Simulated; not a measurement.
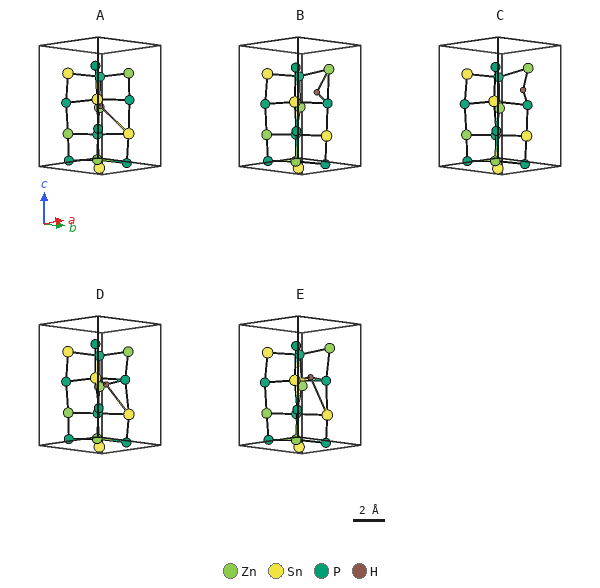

5 geometries from one relaxation of a defect cell of composition Zn4Sn4P8H (cell charge +1), in shuffled order. A ball-and-stick model of the cell of the calculation (origin shifted), seen from a free direction.

Case: H interstitial, charge +1, atoms relaxed.

Theory: DFT PBE, scalar-relativistic, plane waves, PAW. Settings: plane-wave cutoff 420 eV; k-point mesh 2 × 2 × 2; occupations gaussian; smearing width 0.02 eV; mesh shifted by (0.5, 0.5, 0.5); no spin polarisation; atoms relaxed in a fixed cell; force threshold 0.02 eV/Å; at most 60 steps.

### Order the frames from highest to lowest energy.

A, D, E, B, C. They are steps 0, 3, 7, 10, 16, at +2.057 eV per cell of the calculation, +0.586 eV per cell of the calculation, +0.322 eV per cell of the calculation, +87.9 meV per cell of the calculation relative to the last. After 16 geometry steps the energy has fallen by 2.057 eV per cell of the calculation. The largest force component goes from 0.53 to 0.012 eV/Å. The H atom moves most: 1.92 Å along [2 1 1]. Largest moves by element: H 1.92 Å, Zn 0.52 Å, P 0.43 Å, Sn 0.27 Å. The cell stays as it was. Near-neighbour distances that change, for instance: H–Zn 2.917 → 1.955 Å, P–Zn 2.400 → 3.328 Å, H–P 2.326 → 1.434 Å, H–Sn 2.650 → 3.115 Å. New near contacts form, among them: H–P (2.33 → 1.43 Å). Near contacts open, among them: P–Zn (2.40 → 3.33 Å). Bond angles that change, for instance: Zn–P–Zn 114.5° → 98.6°, Zn–P–Sn 109.2° → 93.3°, P–Zn–P 110.8° → 97.8°. Cost: 51 s on 4 threads of INTEL(R) XEON(R) PLATINUM 8581C CPU @ 2.30GHz (Emerald Rapids), on a shared host, peak memory 1 GiB.

Limits of the set-up: the periodic images lie only 7.0 Å apart, so the values are limited by the cell's size; the cell is charged, on a uniform background, and energies carry no finite-size correction.
